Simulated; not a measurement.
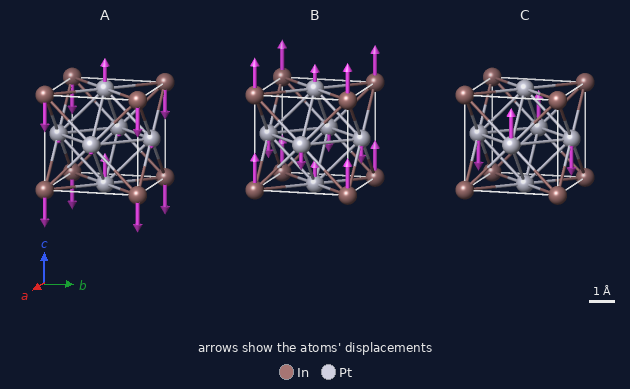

Modes of crystalline InPt3, space group Pm-3m (No. 221), at the zone centre (one member of each degenerate set). Displacements are drawn as pink arrows; their common scale and sign are arbitrary. The picture is a ball-and-stick view of the cell of the calculation, seen slightly off an axis.

The calculation used an electronic-structure code, DFT LDA, scalar-relativistic, plane waves, PAW.

The frequencies depend somewhat on the k-mesh and the smearing.

Which are infrared-active and which Raman-active?

Answer. A is T₁u, infrared-active by symmetry (119 cm⁻¹). B is T₁u, infrared-active by symmetry (191 cm⁻¹). C is T₂u, silent by symmetry (neither infrared- nor Raman-active) (105 cm⁻¹). The crystal has a centre of inversion, so no mode is both. In a metal the free carriers screen the infrared response.

A run of the LDA phonon calculation behind this took 2.1 min (wall time) on one thread of Intel Xeon Platinum 8375C (Ice Lake), with a peak memory of 1.8 GiB. The host was shared, and the program was a development build.
